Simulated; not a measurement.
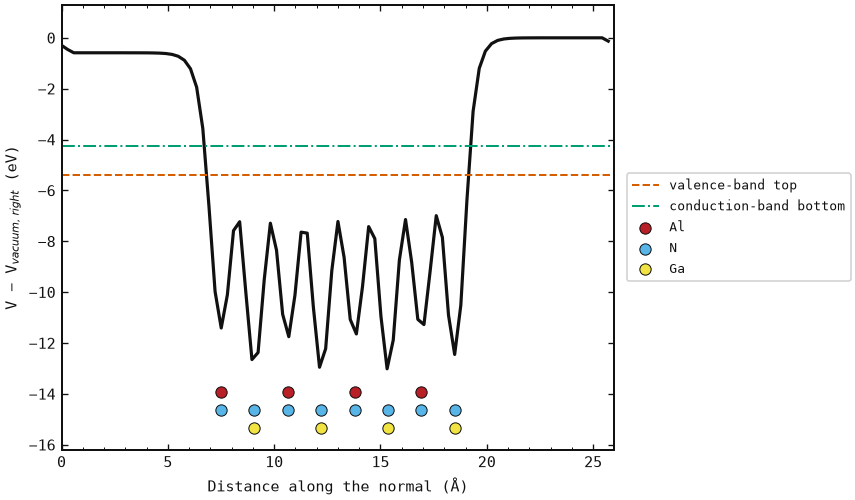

Plane-averaged electrostatic potential energy of an electron across the slab; circles at the bottom mark the heights of the atoms.

The material is a (100) slab cut from AlGaN$_{2}$ (P-4m2), unrelaxed, ended by GaN above and AlN below, 16 atoms in the cell.

Level of theory: DFT PBEsol, scalar-relativistic, plane waves, PAW, no spin polarisation, 8×6×1 k mesh.

### What are the ionisation potential and the electron affinity of the slab?

From the vacuum level at the right face the ionisation potential is 5.39 eV and the electron affinity 4.24 eV; at the left face they are 4.80 and 3.65 eV. The slab's gap, their difference before rounding, is 1.15 eV.

### How thick are slab and vacuum?

The outermost atoms are 11.0 Å apart, which leaves 15.0 Å of vacuum in a cell 26.0 Å high.

### Do the two faces differ, and what does that say about the slab's dipole?

The vacuum level is 0.59 eV higher at the right than at the left, so the slab carries a dipole along its normal; the ramp in the vacuum, at or near the edge of the plot, is the dipole correction that keeps each side flat.

The atoms aren't at rest in this cell (largest force 3.1 eV/Å), so the relaxed material can differ.

Time and hardware: the PBEsol single point behind this (16 atoms in its input) needed 64 s of wall time on 2 threads of Intel Xeon at 2.5 GHz (Skylake/Cascade Lake), with a peak memory of 0.81 GiB. Command: `dft run input.yaml --threads 2 --pin off --max-ram 5120MiB --backend cpu --events-out ev --progress --plain --runs-dir out`. The host was shared, and the program was a development build.
